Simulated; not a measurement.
# Run report: LiScS2, single-point calculation

System: LiScS2 (R-3m, 4 atoms in the cell).
Method: DFT, PBEsol, dispersion d4, plane waves, PAW, Ueff = 8 eV on Sc d, no spin polarisation.

The structure derives from a Materials Project entry. Figures and captions count atoms from 1; the log counts them from 0 in places.

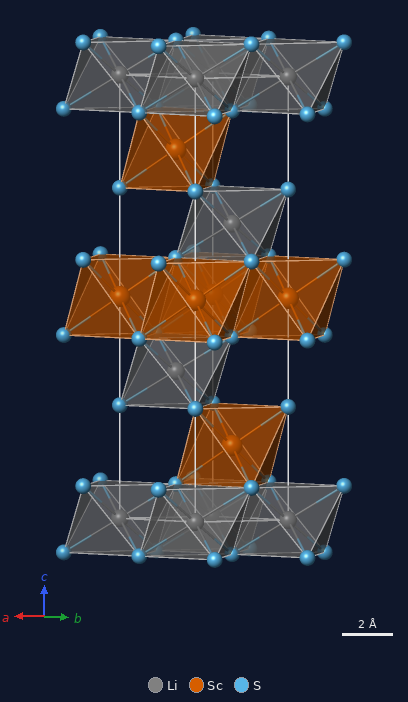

Fig. 1: The structure as given in the input (polyhedral view of the cell 3 times as large as that of the calculation, set on its symmetry axes, seen at an oblique angle; polyhedra are completed across the faces of the cell).

## Results in brief

| quantity | value |
| --- | --- |
| outcome | converged |
| space group (tolerance 0.01 Å) | R-3m (166) |
| electrons treated | 26 |
| free energy | −4087.0313 eV |
| Fermi energy | 7.213 eV |
| gap on the k-point mesh | 2.93 eV |
| pressure | −7.23 GPa |
| largest force (length of the vector) | 1.125 eV/Å |
| hardware | 1 thread of an x86-64 CPU, shared host |
| wall time | 25 s |
| peak memory | 0.52 GiB |

Settings chosen away from the usual ones: hamiltonian.dispersion set to d4; hamiltonian.hubbard set to {"sites": [{"species": "Sc", "l": "d", "u_eff": 8.0}], "double_counting": "fll"}. The cell is under a tension of 7.2 GPa at this level, so it is not at its equilibrium volume.

## The input
```yaml
crystal:
  lattice:
    - [1.977852903, 1.1419139059, 5.9384936342]
    - [-1.977852903, 1.1419139059, 5.9384936342]
    - [0.0, -2.283827812, 5.9384936342]
  atoms:
    - { symbol: Li, position: [0.0, 0.0, 0.0] }
    - { symbol: Sc, position: [0.5, 0.5, 0.5] }
    - { symbol: S, position: [0.7449836745, 0.7449836745, 0.7449836745] }
    - { symbol: S, position: [0.2550163255, 0.2550163255, 0.2550163255] }
basis:
  ecutwfc: 420
kpoints:
  mp_grid: { grid: [9, 9, 9] }
hamiltonian:
  xc: pbesol
  dispersion: d4
  hubbard: { sites: [{ species: Sc, l: d, u_eff: 8.0 }], double_counting: fll }
scf:
  occupations: { method: gaussian, width: 0.02 }
output:
  forces: true
  eigenvalues: true
  stress: true
```

Launch command:
```bash
dft run input.yaml --threads 1 --pin off --max-ram 1331MiB --backend cpu --events-out ev --progress --plain --runs-dir out
```

## Output
```
basis.fft_grid_basis auto: the FFT boxes are laid along the combinations [[1, 0, -1], [0, 1, -1], [0, 0, 1]] of the cell's own vectors, 3.956, 3.956 and 6.363 Å long. The dense box has 27×27×45 points. Along the cell's own vectors, as sized, it would have 45×45×45, 2.78 times as many. Of the 12 symmetry operations that the crystal satisfies within crystal.symmetry.tolerance (time reversal apart; of a slab, those that keep its plane) the dense box along the cell's own vectors carries 12, and the one as laid loses 8 of those. basis.fft_grid_basis: typed keeps the cell's own vectors: state it where this run's energies or levels are differenced outside the engine with another run's, or held beside a run that keeps those vectors.
Li: projections on atomic orbitals take those of the free atom 1s2 2s1, of charge +0.00 (hamiltonian.pseudopotentials.projection_atoms); the dataset's partial waves leave at most 8.9e-11 of an orbital's norm unspanned inside its sphere
Sc: projections on atomic orbitals take those of the free atom [Ne] 3s2 3p6 3d1 4s2, of charge +0.00 (hamiltonian.pseudopotentials.projection_atoms); the dataset's partial waves leave at most 3.7e-7 of an orbital's norm unspanned inside its sphere
S: projections on atomic orbitals take those of the free atom [Ne] 3s2 3p4, of charge +0.00 (hamiltonian.pseudopotentials.projection_atoms); the dataset's partial waves leave at most 1.6e-7 of an orbital's norm unspanned inside its sphere
Engine: dft, x86_64-unknown-linux-gnu
Pseudopotentials: kind: paw
Pseudopotential: Li, paw, valence charge 3, recommended cutoff 420 eV (normal), Li.paw
Pseudopotential: Sc, paw, valence charge 11, recommended cutoff 420 eV (normal), Sc.paw
Pseudopotential: S, paw, valence charge 6, recommended cutoff 420 eV (normal), S.paw
Functional definition: PBEsol
  exchange = pbesol_x
  correlation = pbesol_c
Crystal: 4 atoms, lattice volume = 80.474 Å³
Basis set: ecut = 420 eV, 1591 PW (Γ), FFT grids on a1−a3, a2−a3, a3, exchange–correlation on 54×54×90 points (8 copies of the dense FFT grid, shifted against one another)
Bands: 17, of which v1, the nominal top of the filled ones, is band 13 counted from 1 (12 counted from 0)
Symmetry: 12 space group operations
Space group: R-3m (ITA 166), of the structure as read, at distance tolerance 4.3e-5 Å
k-points: 85 of 729
Non-local potential: Li, projectors of the file, l = 0: 3, l = 1: 2, l = 2: 1
Non-local potential: Sc, projectors of the file, l = 0: 3, l = 1: 2, l = 2: 3, l = 3: 1
Non-local potential: S, projectors of the file, l = 0: 2, l = 1: 2, l = 2: 2
PAW form: soft (Blöchl's): semilocal exchange-correlation on the pseudo side does not see the compensation charge
PAW frozen core: Sc, regenerated for the run's functional, and the local potential with it (the file was generated under x = pbe(κ = 0.804, μ = 0.2195149727645171), c = pbe(β = 0.06672455060314922))
PAW frozen core: S, regenerated for the run's functional, and the local potential with it (the file was generated under x = pbe(κ = 0.804, μ = 0.2195149727645171), c = pbe(β = 0.06672455060314922))
PAW one-centre angular grid: Li, 110 points (default); XC on 64 Gauss nodes
PAW one-centre angular grid: Sc, 590 points (default); XC on 64 Gauss nodes
PAW one-centre angular grid: S, 110 points (default); XC on 64 Gauss nodes
Initial density: superposition of atomic densities (chi_scale 0.1, normalization cell, long waves of neutral atoms under a Hubbard term (reshape's long-wave potential 0.04 eV rms, cloud 2.75 Å wide))
Initial wavefunctions: pseudopotential atomic-orbital guess
Functional: x = pbesol(κ = 0.804, μ = 0.12345679012345678), c = pbesol(β = 0.046)
SCF iter   1: F=—  HF=-4087.305944 eV  |F-HF|=—  |Δ(HF+E_count)|=         —  Δρ=3.21e-2  dr2=1.79e0  ethr=3.10e-3  ⟨swp⟩=5.7  Hψ=6434  notcnv=0
preconditioner: auto → none  [insulator: Δε(μ)=3.509 eV  Ē_g=8.910 eV  σ=0.020 eV  W_gap=1.00  n_scr=16 (ndim 8)  ℏωp=16.6 eV  f_vac=0.000  D(μ)=0.00/eV (n_scr^D=0)  ε∞_Penn≈4.5]
SCF iter   2: F=—  HF=-4087.092575 eV  |F-HF|=—  |Δ(HF+E_count)|=   2.13e-1  Δρ=2.51e-2  dr2=9.39e-1  ethr=3.10e-3  ⟨swp⟩=3.3  Hψ=3773  notcnv=0
SCF iter   3: F=—  HF=-4086.978369 eV  |F-HF|=—  |Δ(HF+E_count)|=   1.14e-1  Δρ=9.61e-3  dr2=9.20e-2  ethr=3.10e-3  ⟨swp⟩=3.3  Hψ=3347  notcnv=0
SCF iter   4: F=—  HF=-4087.021801 eV  |F-HF|=—  |Δ(HF+E_count)|=   4.34e-2  Δρ=4.34e-3  dr2=2.79e-2  ethr=3.54e-4  ⟨swp⟩=3.9  Hψ=3329  notcnv=0
SCF iter   5: F=—  HF=-4087.030930 eV  |F-HF|=—  |Δ(HF+E_count)|=   9.13e-3  Δρ=1.66e-3  dr2=5.11e-3  ethr=1.07e-4  ⟨swp⟩=3.3  Hψ=2637  notcnv=0
SCF iter   6: F=—  HF=-4087.031360 eV  |F-HF|=—  |Δ(HF+E_count)|=   4.30e-4  Δρ=2.85e-4  dr2=8.83e-5  ethr=1.96e-5  ⟨swp⟩=3.6  Hψ=2966  notcnv=0
SCF iter   7: F=—  HF=-4087.031342 eV  |F-HF|=—  |Δ(HF+E_count)|=   1.84e-5  Δρ=1.24e-4  dr2=2.15e-5  ethr=3.40e-7  ⟨swp⟩=2.0  Hψ=2951  notcnv=0
SCF iter   8: F=—  HF=-4087.031341 eV  |F-HF|=—  |Δ(HF+E_count)|=   9.97e-7  Δρ=6.38e-5  dr2=6.19e-6  ethr=8.27e-8  ⟨swp⟩=1.2  Hψ=1661  notcnv=0
SCF iter   9: F=—  HF=-4087.031340 eV  |F-HF|=—  |Δ(HF+E_count)|=   6.11e-7  Δρ=1.19e-5  dr2=2.19e-7  ethr=2.38e-8  ⟨swp⟩=2.6  Hψ=2399  notcnv=0
SCF iter  10: F=-4087.031340 eV  HF=-4087.031340 eV  |F-HF|=1.17e-9  |Δ(HF+E_count)|=   2.02e-8  Δρ=1.13e-6  dr2=1.97e-9  ethr=3.85e-10  ⟨swp⟩=5.7  Hψ=6266  notcnv=0
SCF 1 converged in 10 iterations: F = -4087.031340 eV  dr2 = 1.97e-9
  greatest PAW one-centre occupation: 0.999 electrons in one spin orbital (limit 2), on the Li atom at site 0 (counted from 0), in its partial waves of l = 0
```

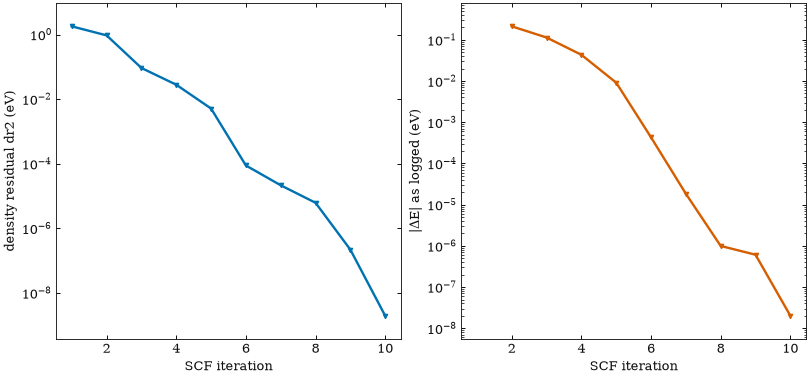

Fig. 2: Convergence of the self-consistent field: density residual dr2 and size of the energy change against the SCF iteration. The residual falls at every step.

```
SCF converged after 10 iterations
Free energy (F): -4087.031340 eV
Harris-Foulkes:  -4087.031340 eV  (|F-HF|=1.17e-9)
Internal energy: -4087.031340 eV  (E = F + TS)
E sigma→0 (E₀):  -4087.031340 eV
Fermi energy:    7.212564 eV
--- Per-component energies (eV) ---
  E_band       = -300.166519
  E_kinetic    = 488.954910
  E_local      = -1314.577000  (includes V_loc(G=0)·N_el)
  E_nonlocal   = 100.122379
  E_hartree    = 436.000359
  E_xc         = -306.233048
  E_vxc        = -317.003677  (∫ρ·V_xc dr)
  E_hubbard    = 3.434029  (on-site DFT+U / exact-exchange correction)
  E_vhub       = 2.775777  (the Hubbard potential's part of the band-sum identity)
  E_paw        = -2116.580000  (= ΣΔE_a)
  E_vpaw       = -132.438242  (= ΣTr[D̂ρ^β])
  E_aug_tail   = 0.000025  (compensation charges beyond the density's cutoff)
  E_ewald      = -1377.880998
  E_disp       = -0.524920  (pairwise vdW)
  E_core_change = 0.252924  (= ΣΔE_core)
  E_smearing   = -0.000000  (= −TS)
  E_closure    = 0.000000  (closes the sum)
  Σ components = -4087.031340   (vs F -4087.031340, Δ=0.00e0)
--- Forces (eV/Å), atoms counted from 1 ---
  atom   1  Li     0.00000000     0.00000000    -0.00000000
  atom   2  Sc     0.00000000     0.00000000     0.00000000
  atom   3  S      0.00000000    -0.00000000     1.12484037
  atom   4  S     -0.00000000     0.00000000    -1.12484037
  max |Σ_I F_I| component: 1.16e-18 eV/Å
--- Stress (GPa, compression-positive) ---
       -8.260553       0.000000       0.000000
        0.000000      -8.260553      -0.000000
        0.000000      -0.000000      -5.162306
  P = ⅓ Tr σ = -7.2278 GPa (-72.278 kbar)
--- Band table (eV; the first three rows and the last of 85) ---
  k-point 0: bands = ["-46.5578", "-38.8283", "-25.1129", "-25.0777", "-25.0777", "-6.4989", "-5.3870", "1.8993", "4.1596", "4.1596", "5.2134", "5.2134", "5.7471", "9.0450", "9.0450", "9.0735", "9.3635"]
  k-point 1: bands = ["-46.5584", "-38.8283", "-25.1120", "-25.0818", "-25.0787", "-6.4198", "-5.3547", "2.0067", "3.8789", "4.1191", "4.7301", "5.1065", "5.5838", "8.8463", "9.0474", "9.2726", "9.4012"]
  k-point 2: bands = ["-46.5586", "-38.8284", "-25.1099", "-25.0924", "-25.0812", "-6.1975", "-5.2890", "2.3104", "3.3156", "3.7700", "4.0187", "4.8589", "5.1363", "8.8094", "8.9854", "9.2304", "9.5935"]
  k-point 84: bands = ["-46.5581", "-38.8290", "-25.1121", "-25.0818", "-25.0787", "-5.9998", "-5.8803", "3.1664", "3.4105", "4.3130", "4.4082", "4.7651", "4.8175", "8.7986", "9.0457", "9.2053", "9.3983"]
Occupation matrices written to [file]
```

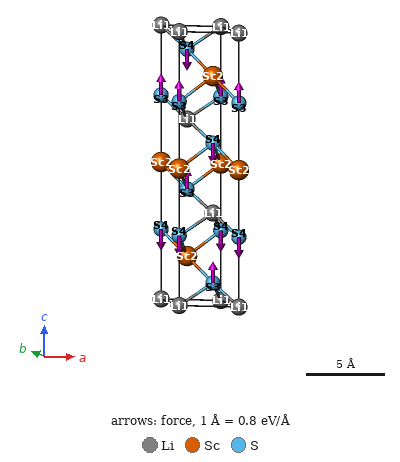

Fig. 3: Forces on the atoms as pink arrows (ball-and-stick view of the cell 3 times as large as that of the calculation, set on its symmetry axes, seen slightly off an axis; atoms are numbered from 1 in the order of the input). The largest act on S3, S4 (1.12 eV/Å). The geometry is not a stationary point of this energy.
